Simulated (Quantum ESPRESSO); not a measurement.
System: LaAg (space group Pm-3m).

Calculation (Quantum ESPRESSO 7.5): plane-wave DFT, no spin polarisation; energies at scaled volumes of the given cell, shape and fractions fixed, counted from the fit's minimum, third-order Birch-Murnaghan fit. All runs: no spin polarisation.

- occupations: Fermi–Dirac
- smearing width: 0.05 eV

Settings that differ: LDA: density cutoff 6100 eV, wave cutoff 762 eV, k mesh 7×7×7, potentials GBRV-1.5-LDA; PBEsol: density cutoff 6100 eV, wave cutoff 762 eV, k mesh 7×7×7, potentials GBRV-1.5-PBEsol; r2SCAN: density cutoff 3810 eV, wave cutoff 952 eV, k mesh 5×5×5, potentials SG15-PBE-1.2.

Predict the energy against volume, with one curve for each functional. The cases: LDA; PBEsol; r2SCAN.

The fitted equilibrium volumes, smallest first, are LDA 25.497, PBEsol 26.441, r2SCAN 27.880 Å³/atom. The fitted bulk moduli, smallest first, are r2SCAN 53.4, PBEsol 58.1, LDA 65.2 GPa.

LDA:
```
volume (Å³/atom)  energy (meV/atom)
           24.98               2.19
           25.52              -0.01
           26.05               2.34
           26.58               8.64
           27.11              18.58
           27.64              31.70
           28.17              47.70
```

PBEsol:
```
volume (Å³/atom)  energy (meV/atom)
           24.98              16.10
           25.52               6.26
           26.05               1.10
           26.58               0.12
           27.11               2.94
           27.64               9.16
           28.17              18.41
```

r2SCAN:
```
volume (Å³/atom)  energy (meV/atom)
           24.98              61.20
           25.52              39.26
           26.05              22.73
           26.58              11.05
           27.11               3.73
           27.64               0.34
           28.17               0.51
```

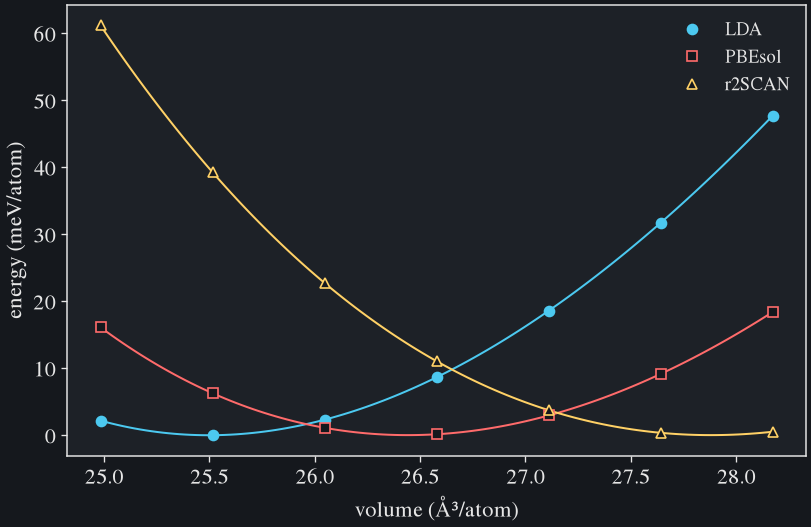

Caveats: coarse k mesh (r2SCAN); potentials made for another functional (r2SCAN).

Wall time of the runs with 2 atoms in the input: LDA single point (7 runs), 25 to 29 s each; PBEsol single point (7 runs), 27 to 34 s each; r2SCAN single point (7 runs), 1.9 to 2.1 min each; LDA equation of state, 3.2 min; PBEsol equation of state, 3.6 min; r2SCAN equation of state, 14 min. They ran on 2 MPI ranks of Arm Neoverse V2. Launch command: `OMP_NUM_THREADS=1 mpirun -n 2 pw.x -nk 2 -in pw.in > pw.out`. The times give a sense of scale, and aren't a controlled comparison. The hosts were shared with other jobs.
